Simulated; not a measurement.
System: HfO₂, space group Fm-3m (No. 225).

Structure:
```
CELL_PARAMETERS angstrom
0.00000 2.55750 2.55750
2.55750 0.00000 2.55750
2.55750 2.55750 0.00000
ATOMIC_POSITIONS crystal
Hf 0.00000 0.00000 0.00000
O 0.25000 0.25000 0.25000
O 0.75000 0.75000 0.75000
```

Method: one atom of a crystal moved over a plane, all else fixed, by plane-wave density functional theory with PAW datasets, free energies less that of the undisturbed cell. Level: PBE, no spin polarisation.

wave cutoff 420 eV; k mesh 8×8×8; occupations Gaussian; smearing width 0.05 eV; k shift (0, 0, 0) (mesh steps); start as given; moved atom 1; direction 1 (0.7071, 0.7071, 0) (Cartesian unit vector); direction 2 (0, 0, 1) (Cartesian unit vector).

Predict the map of the energy change over displacement d2 and displacement d1. The grid: displacement d2 −0.6, −0.3, 0, 0.3, 0.6 Å; displacement d1 −0.6, −0.3, 0, 0.3, 0.6 Å.

At the origin the energy is lower than all eight neighbouring grid points, so a minimum lies at or close to the given structure. The energy change is least, 0.00 eV/cell, at displacement d2 of 0 Å and displacement d1 of 0 Å, and largest, 9.29 eV/cell, at displacement d2 of −0.6 Å and displacement d1 of −0.6 Å (and at equivalent points).

Energy change (eV/cell); rows displacement d1 (Å), columns displacement d2 (Å):
|  | −0.6 | −0.3 | 0 | 0.3 | 0.6 |
| --- | --- | --- | --- | --- | --- |
| −0.6 | 9.29 | 3.66 | 1.99 | 3.66 | 9.29 |
| −0.3 | 2.62 | 0.77 | 0.28 | 0.77 | 2.62 |
| 0 | 1.47 | 0.26 | 0.00 | 0.26 | 1.47 |
| 0.3 | 2.62 | 0.77 | 0.28 | 0.77 | 2.62 |
| 0.6 | 9.29 | 3.66 | 1.99 | 3.66 | 9.29 |

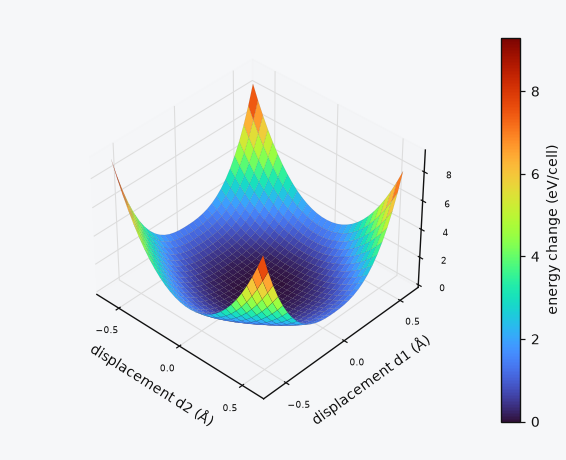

Keep in mind: atoms far too close at some points of the scan; reference crystal is not relaxed.

Timing: 9 of the runs behind this (PBE single point; inputs of 3 atoms) took 1.4 to 25 s of wall time each (median 14 s), on one thread of Intel Xeon Platinum 8259CL (Skylake/Cascade Lake) or Intel Xeon at 2.5 GHz (Skylake/Cascade Lake). Launch command: `dft run input.yaml --threads 1 --pin off --max-ram 2560MiB --backend cpu --events-out ev --progress --plain --runs-dir out`. The hosts were shared, and the program was a development build.
